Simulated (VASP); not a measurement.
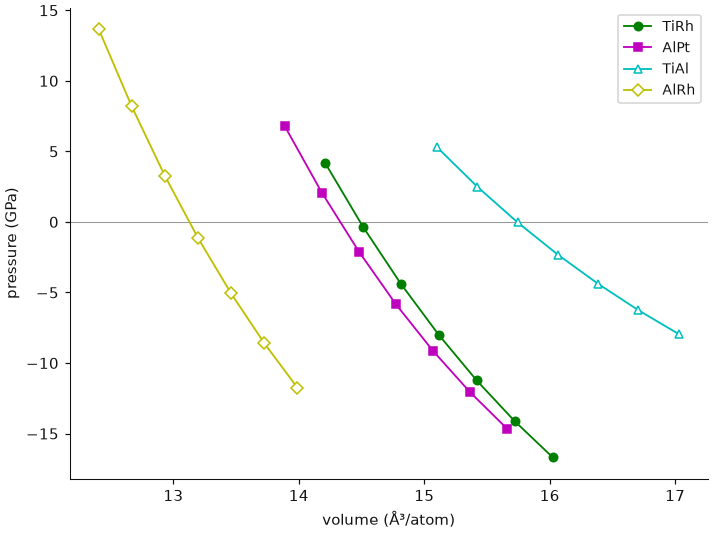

The picture above shows the pressure against volume, with one curve for each compound, for AlPt, AlRh, TiAl and TiRh (all in space group Pm-3m (No. 221)).

Calculation (VASP 6.6.1): plane-wave DFT, no spin polarisation; energies at scaled volumes of the given cell, shape and fractions fixed, counted from the fit's minimum, third-order Birch-Murnaghan fit. Level: PBEsol.

```csv
setting,value
occupations,Fermi–Dirac
smearing width,0.05 eV
potentials,"VASP PAW PBE potentials, recommended"
wave cutoff,520 eV
```

Settings that differ: TiRh: k mesh 9×9×9; AlPt: k mesh 9×9×9; TiAl: k mesh 8×8×8; AlRh: k mesh 9×9×9.

Order the curves by fitted equilibrium volume, smallest first.

Answer. AlRh 13.129, AlPt 14.330, TiRh 14.494, TiAl 15.744 Å³/atom.

Order the curves by fitted bulk modulus, smallest first.

Answer. TiAl 118.0, AlPt 203.3, TiRh 207.0, AlRh 212.8 GPa.

Keep in mind: spin-orbit coupling left out, heavy elements (AlPt).

The computed values:

TiRh:
| volume (Å³/atom) | pressure (GPa) |
| --- | --- |
| 14.21 | 4.19 |
| 14.51 | −0.34 |
| 14.81 | −4.39 |
| 15.12 | −8.01 |
| 15.42 | −11.24 |
| 15.72 | −14.12 |
| 16.02 | −16.68 |

AlPt:
| volume (Å³/atom) | pressure (GPa) |
| --- | --- |
| 13.89 | 6.79 |
| 14.18 | 2.08 |
| 14.48 | −2.10 |
| 14.77 | −5.84 |
| 15.07 | −9.14 |
| 15.36 | −12.07 |
| 15.66 | −14.66 |

TiAl:
| volume (Å³/atom) | pressure (GPa) |
| --- | --- |
| 15.10 | 5.30 |
| 15.42 | 2.50 |
| 15.74 | −0.03 |
| 16.06 | −2.32 |
| 16.39 | −4.39 |
| 16.71 | −6.26 |
| 17.03 | −7.95 |

AlRh:
| volume (Å³/atom) | pressure (GPa) |
| --- | --- |
| 12.40 | 13.67 |
| 12.67 | 8.18 |
| 12.93 | 3.26 |
| 13.20 | −1.14 |
| 13.46 | −5.07 |
| 13.72 | −8.59 |
| 13.99 | −11.74 |

Wall-clock times with 2 atoms in the input: PBEsol single point (4 runs), 5 to 12 s each; PBEsol equation of state (26 runs), 4.6 s to 1.9 min each. They ran on one MPI rank of various Intel Xeon processors. Launch command: `mpirun -np 1 vasp_std > vasp.out`. The times give a sense of scale, and aren't a controlled comparison. The hosts were shared with other jobs, which can slow a run.
